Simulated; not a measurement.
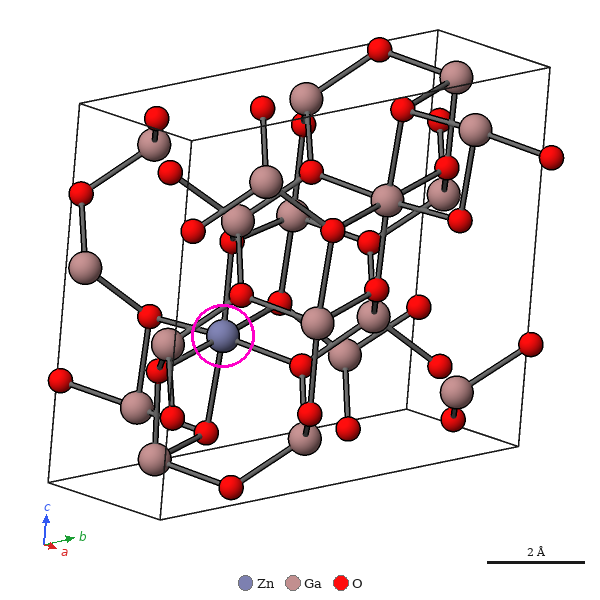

Ball-and-stick representation of a periodic structure, projected slightly off an axis. The edges of the supercell are marked. The host is Ga$_{2}$O$_{3}$, in a cell of 40 sites, and the cell carries a charge of -1. A ring marks the defect's site.

Question: Which defect is modelled here, and what are its neighbours?

Answer: Zinc on a gallium site (a substitutional impurity). It is bonded to six O in a distorted octahedral arrangement at about 2.0 to 2.2 Å.

The atoms were relaxed in the host's cell with DFT PBEsol, scalar-relativistic, plane waves, PAW.

The PBEsol relaxation behind this (40 atoms in its input) took 40 s on 8 threads of Arm Neoverse V1, with a peak memory of 2 GiB. The machine was shared, so the time is rough. The program was a development build.
